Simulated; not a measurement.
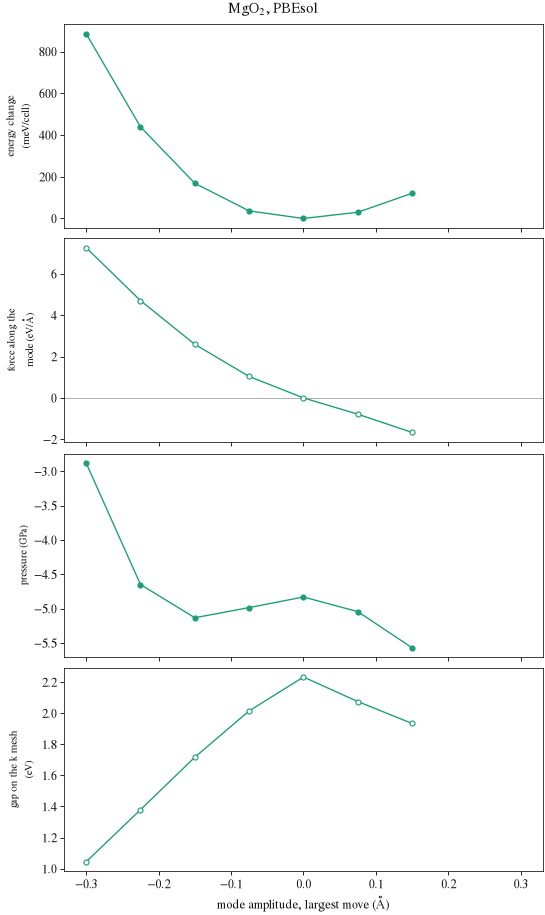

The figure shows the energy change, force along the mode, pressure and gap on the k mesh against mode amplitude for MgO₂, space group R-3m (No. 166).

The given structure:
```xyz
3
Lattice="1.6048 0.9265 3.4940 -1.6048 0.9265 3.4940 0.0000 -1.8530 3.4940" Properties=species:S:1:pos:R:3 pbc="T T T"
Mg    0.0000    0.0000    0.0000
O     0.0000    0.0000    4.4945
O     0.0000    0.0000    5.9874
```

Displacement pattern for amplitude 1 (x, y, z for each atom, in the order of the cell):
| atom | x | y | z |
| --- | --- | --- | --- |
| Mg1 | 0.00 | 0.00 | 0.00 |
| O2 | 0.00 | 1.00 | 0.00 |
| O3 | 0.00 | −1.00 | 0.00 |

Calculation: a normal mode of the cell frozen into a crystal at growing amplitude, by plane-wave density functional theory with PAW datasets, free energies less that of the undisturbed cell, pressure positive in compression; scalar-relativistic. Level: PBEsol, no spin polarisation.

- wave cutoff: 420 eV
- k mesh: 12×12×12
- occupations: Gaussian
- smearing width: 0.05 eV
- k shift: (0, 0, 0) (mesh steps)
- start: as given

The points at mode amplitude 0.2250 Å, 0.2625 Å and 0.3000 Å are left out of the plot. What values does the calculation give there?

| mode amplitude, largest move (Å) | energy change (meV/cell) | force along the mode (eV/Å) | pressure (GPa) | gap on the k mesh (eV) |
| --- | --- | --- | --- | --- |
| 0.2250 | 286.7 | −2.8 | −6.025 | 1.776 |
| 0.2625 | 402.8 | −3.4 | −6.087 | 1.541 |
| 0.3000 | 541.9 | −4.0 | −5.982 | 1.203 |

Keep in mind: reference crystal is not relaxed.

Time and hardware: 10 of the runs behind this (PBEsol single point; inputs of 3 atoms) needed 3.6 to 5.8 s of wall time each (median 4.6 s), on 1 to 2 threads of Intel Xeon Platinum 8259CL (Skylake/Cascade Lake) or Intel Xeon at 2.7 GHz. Launch command of the longest: `dft run input.yaml --threads 2 --pin off --max-ram 5120MiB --backend cpu --events-out ev --progress --plain --runs-dir out`. The hosts were shared, and the program was a development build.
